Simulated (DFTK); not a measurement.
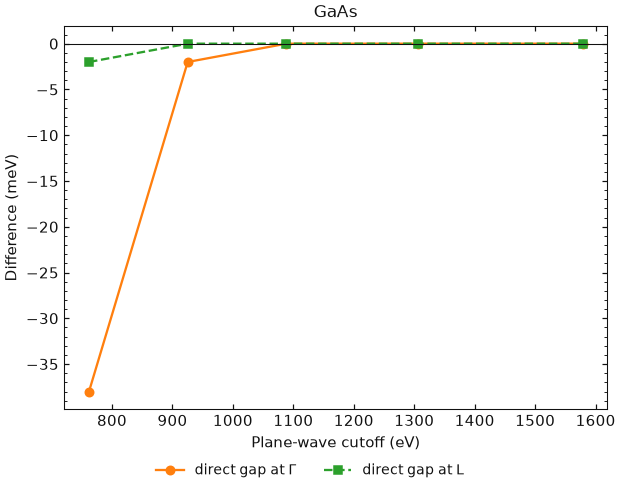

Gaps of zincblende GaAs, space group F-43m (No. 216), 2 atoms in the primitive cell (cubic a = 5.654 Å) as the plane-wave cutoff is raised, all else fixed. The plot shows differences from the last run. Method: LDA, dojo.nc.sr.lda.v0_4_1.standard.upf (LDA), no spin polarisation, no spin-orbit coupling, 4×4×4 k mesh, Gaussian smearing of 0.02 eV (DFTK 0.8.2).

Which plane-wave cutoff is enough for 10 meV?

Answer. The direct gap at Γ starts −38 meV from the last run and stays within 10 meV of it from 925.2 eV on. The direct gap at L stays within 10 meV of the last run throughout.

| plane-wave cutoff | direct gap at Γ (eV) | direct gap at L (eV) |
| --- | --- | --- |
| 761.9 eV | 0.222 | 1.966 |
| 925.2 eV | 0.258 | 1.968 |
| 1088 eV | 0.260 | 1.968 |
| 1306 eV | 0.260 | 1.968 |
| 1578 eV | 0.260 | 1.968 |

The k mesh is coarse (spacing up to 0.48 Å⁻¹), so the values aren't converged. Spin-orbit coupling is left out, which matters for As. LDA, GGA and most meta-GGA functionals understate gaps.

Run times: 5 timed runs behind this took 18 to 72 s of wall time each (median 39 s), on one thread of Intel Xeon Platinum 8259CL (Skylake/Cascade Lake). Launch command: `julia --threads=1 run.jl`. The hosts were shared with other jobs.
